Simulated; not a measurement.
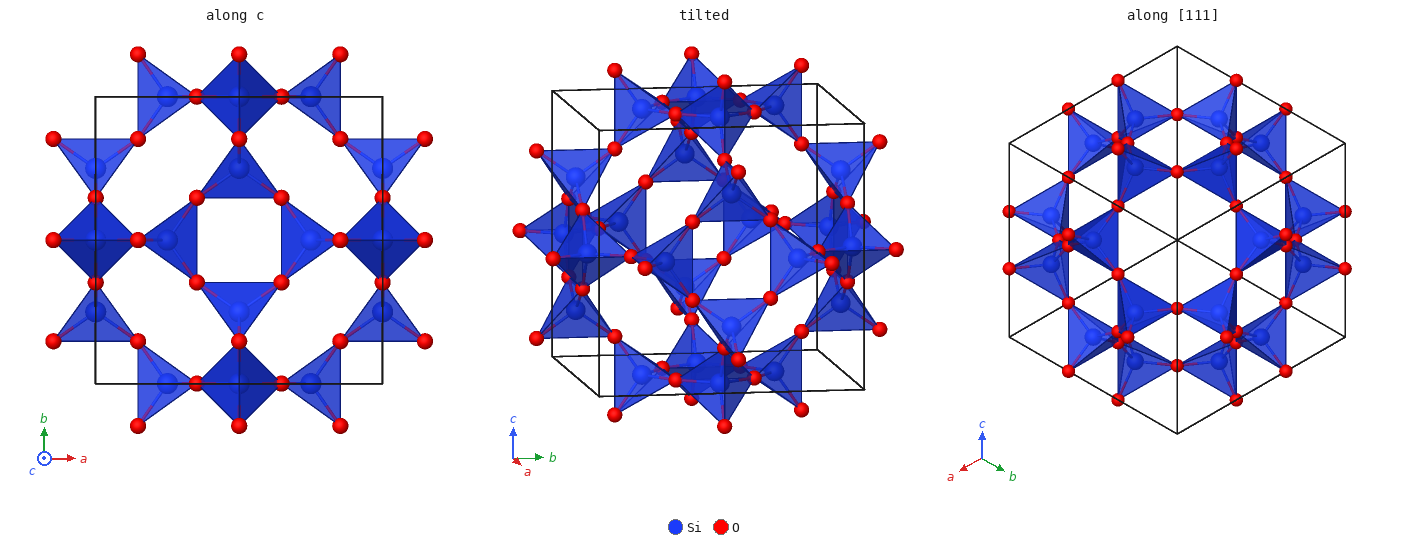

This polyhedral model is shown along the c axis, slightly off an axis and along [111]. The conventional unit cell is outlined; an atom on or near a face, edge or corner is repeated at each equivalent position. Some neighbours outside the box are added.

Cell constants: a = 8.94 Å, b = 8.94 Å, c = 8.94 Å, α = 90.00°, β = 90.00°, γ = 90.00°.

A stick is drawn for O–Si up to 2.05 Å (cut-off distances).

The composition is SiO2.

**Name the lattice type.**

Body-centred cubic.

**To which atoms is each Si bonded?**

Four O in a tetrahedral arrangement at about 1.6 Å.

**How many neighbours does O have, and of what kind?**

Two Si in a bent arrangement at about 1.6 Å.

**Does the bonding give isolated units, chains, sheets or a framework?**

The bonds build a three-dimensional framework.

**What shapes are drawn, and how do they link up?**

The polyhedra are SiO4 tetrahedra; they share corners.

Origin of the cell: a structure listed in the Materials Project. Earlier steps of the study may have refined or changed the cell and positions. It was the input of a calculation with the program.

Run time: a run of the calculation behind this (18 atoms in its input) needed 21 s of wall time on one thread of Intel Xeon Platinum 8488C (Sapphire Rapids). Launch command: `dft run input.yaml --threads 1 --pin off --max-ram 2560MiB --backend cpu --events-out ev --progress --plain --runs-dir out`. The host was shared with other jobs. The program was a development build.
